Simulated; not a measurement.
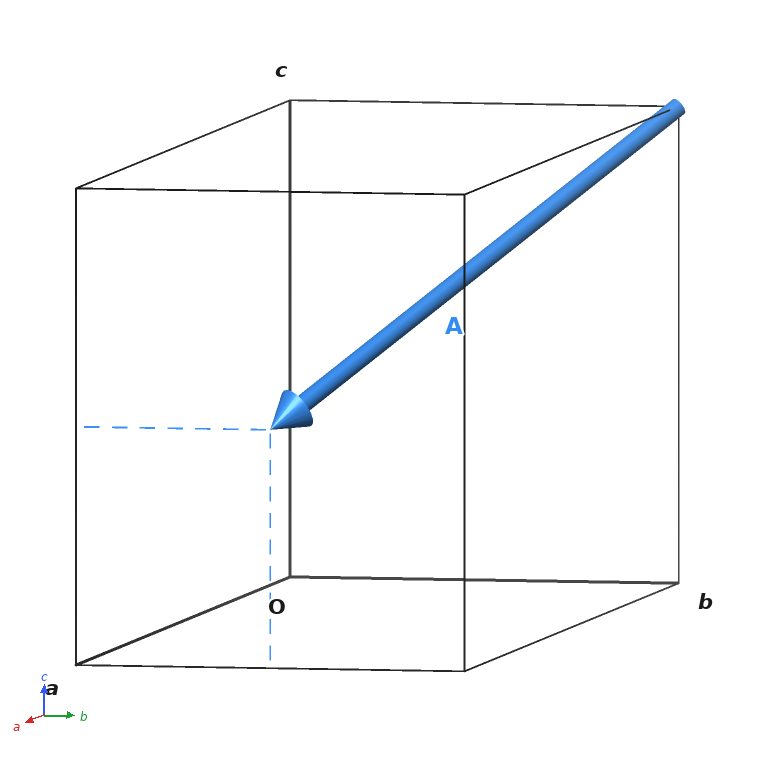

For Te₂Pt, the end point of a relaxation with the program, DFT PBEsol, scalar-relativistic, plane waves, PAW: the arrow starts at a corner of the unit cell and ends on its surface; where a tip isn't a corner, dashed lines run from it parallel to the axes. Geometry calculated from the standardised cell; symmetry tolerance 0.002 Å.

a = 4.043 Å, b = 4.043 Å, c = 5.145 Å, α = 90.00°, β = 90.00°, γ = 120.00°.

Q: Index the direction.

A: Arrow A runs from (0, 1, 1) to (1, 1/2, 1/2), so [2 −1 −1], in four indices [5 −4 −1 −3].

Q: How long is the vector ua + vb + wc?

A: 11.870 Å.

Q: In No. 164, P-3m1, how many directions are equivalent to A (Laue class -3m, both senses counted)?

A: 12.

The PBEsol elastic-constant run behind this (3 atoms in its input) took 6.2 min on one thread of Intel Xeon 6975P-C (Granite Rapids), with a peak memory of 0.92 GiB. The host was shared with other jobs. The program was a development build.
